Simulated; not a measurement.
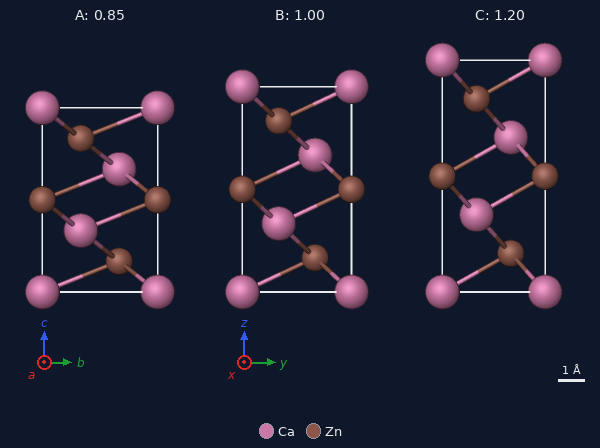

Crystalline CaZn (R-3m): the ratio of the cell's length along z to its lengths across, counted as 1 for the reference, is changed at fixed volume (a c/a path), with the atoms kept at their fractional coordinates. x, y and z are the Cartesian axes of the input. The picture is a ball-and-stick view of the conventional cell (3 times the calculation's cell), seen along the a axis. Lengths and directions refer to the drawn axes.

Level of theory: DFT PBEsol, scalar-relativistic, plane waves, PAW. Set-up: plane-wave cutoff 420 eV; k-point mesh 15 × 15 × 15; occupations gaussian; smearing width 0.15 eV; no spin polarisation. Energies (free energies at the smearing named) are counted from the cell as listed in its source, which wasn't relaxed.

Rank the frames from lowest to highest energy.

Lowest first: A (the relative ratio 0.85, −75.8 meV/atom), B (the relative ratio 1.00, 0.0 meV/atom), C (the relative ratio 1.20, 44.2 meV/atom). Over the whole scan: of the computed points the lowest is at the relative ratio 0.85, −75.8 meV/atom. The energy is still falling at the end of the range, so the minimum along this coordinate lies there or beyond. The end points stand at −75.8 meV/atom (0.85) and 44.2 meV/atom (1.20). The unrelaxed reference is under a pressure of −2.1 GPa. The distortion keeps the space group R-3m. At the relative ratio 1.20 the cell of the drawing goes a 4.900 → 4.611 Å, b 4.900 → 4.611 Å, c 7.984 → 9.016 Å.

Timing: 6 of the runs behind this (PBEsol single point; inputs of 2 atoms) took 13 to 18 s of wall time each (median 13 s), on one thread (processor not recorded). The program was a development build.
